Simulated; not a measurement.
Input of the run:

```
crystal:
  lattice:
    - [-2.3980293143, 2.3980293143, 7.3591761904]
    - [2.3980293143, -2.3980293143, 7.3591761904]
    - [2.3980293143, 2.3980293143, -7.3591761904]
  atoms:
    - { symbol: Ba, position: [0.0, 0.0, 0.0] }
    - { symbol: Ba, position: [0.75, 0.25, 0.5] }
    - { symbol: Ge, position: [0.4169604492, 0.4169604492, 0.0] }
    - { symbol: Ge, position: [0.1669604492, 0.6669604492, 0.5] }
    - { symbol: Ge, position: [0.3330395508, 0.8330395508, 0.5] }
    - { symbol: Ge, position: [0.5830395508, 0.5830395508, 0.0] }
basis:
  ecutwfc: 500
kpoints:
  mp_grid: { grid: [10, 10, 10] }
  band_path:
    path:
      - [[0.0, 0.0, 0.0], [0.0, 0.0, 0.5], [0.25, 0.25, 0.25], [0.0, 0.5, 0.0], [0.0, 0.0, 0.0], [0.5, 0.5, -0.5], [0.27654548, 0.72345452, -0.27654548]]
      - [[-0.27654548, 0.27654548, 0.27654548], [0.0, 0.0, 0.0]]
      - [[0.0, 0.0, 0.5], [-0.05309096, 0.05309096, 0.5]]
      - [[0.5, 0.5, -0.05309096], [0.5, 0.5, -0.5]]
    npoints: 14
hamiltonian:
  xc: r2scan
scf:
  occupations: { method: gaussian, width: 0.1 }
  n_extra_bands: 15
output:
  forces: true
  stress: true
  eigenvalues: true
  populations: true
  dos: { projected: true, de: 0.02, nscf_kmesh: { grid: [15, 15, 15] } }
  bader: true
  write_density: true
  write_potential: true
  elf: true
  volumetric_format: npy
```

Run as:
```bash
dft run input.yaml --threads 1 --pin off --max-ram 2560MiB --backend cpu --events-out ev --progress --plain --runs-dir out
```

What does the calculation give for the electronic structure? The path is Γ–X–P–N–Γ–M–S|S0–Γ|X–R|G–M.

A metal: 2 bands cross the Fermi level along this path. The last band that the electron count would fill rises to 0.28 eV above the Fermi level between S0 and Γ, leaving holes there, and the next band dips to 0.36 eV below it between M and S, holding electrons: an overlap of 0.64 eV. At X the nearest levels lie 1.02 eV below and 1.63 eV above the Fermi level.

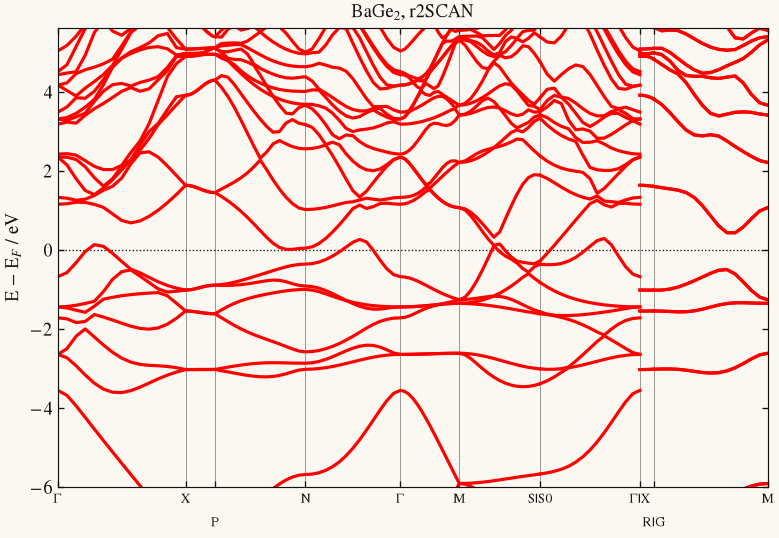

Band structure. Energies are counted from the Fermi level.

The r2SCAN single point behind this (6 atoms in its input) needed 9.4 min (wall time) on one thread of Arm Neoverse V1, with a peak memory of 2.2 GiB. The host was shared with other jobs. The program was a development build.
